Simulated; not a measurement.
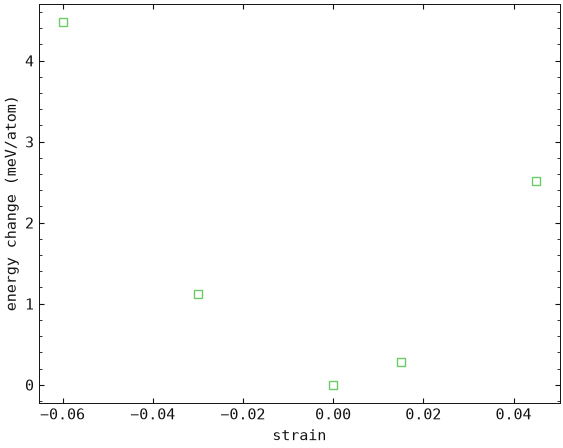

The figure shows the energy change against strain for SnSe, space group P4/nmm (No. 129).

Starting cell:
```xyz
4
Lattice="4.2861 0.0000 0.0000 0.0000 4.2861 0.0000 0.0000 0.0000 10.9898" Properties=species:S:1:pos:R:3 pbc="T T T"
Sn    2.1430    0.0000    4.0816
Sn    0.0000    2.1430    6.9083
Se    2.1430    0.0000    6.7597
Se    0.0000    2.1430    4.2301
```

Computed with an electronic-structure code: homogeneous strain of a crystal along one Voigt pattern with engineering shear, fractional coordinates fixed, by plane-wave density functional theory with PAW datasets, free energies less that of the undisturbed cell, pressure positive in compression; scalar-relativistic. Level: r2SCAN, no spin polarisation.

wave cutoff 500 eV; k mesh 6×6×4; occupations Gaussian; smearing width 0.05 eV; k shift (0, 0, 0) (mesh steps); start relaxed; strain pattern (0, 0, 0, 1, 0, 0) (xx yy zz yz xz xy with engineering shear).

From this curve and the settings, what does the calculation give for the tensile stress summed over the strain pattern, pressure and gap on the k mesh at the same points?

The tensile stress summed over the strain pattern rises from −0.476 GPa at strain −0.060 to 0.356 GPa at 0.045, and changes sign near 0.000. The pressure goes from −0.021 GPa at strain −0.060 to −0.020 GPa at 0.045, not monotonically, with a high of −0.018 GPa at 0.000. The gap on the k mesh stays open and runs from 1.759 eV at strain −0.060 to 1.766 eV at 0.045, with its largest value, 1.768 eV, at −0.030.

```csv
strain,tensile stress summed over the strain pattern (GPa),pressure (GPa),gap on the k mesh (eV)
-0.060,-0.476,-0.021,1.759
-0.030,-0.237,-0.019,1.768
0.000,0.000,-0.018,1.765
0.015,0.119,-0.019,1.766
0.045,0.356,-0.020,1.766
```

Cost: 5 of the runs behind this (r2SCAN single point; inputs of 4 atoms) took 17 to 32 s of wall time each (median 30 s), on one thread of Intel Xeon Platinum 8488C (Sapphire Rapids). Launch command: `dft run input.yaml --threads 1 --pin off --max-ram 2560MiB --backend cpu --events-out ev --progress --plain --runs-dir out`. The hosts were shared, and the program was a development build.
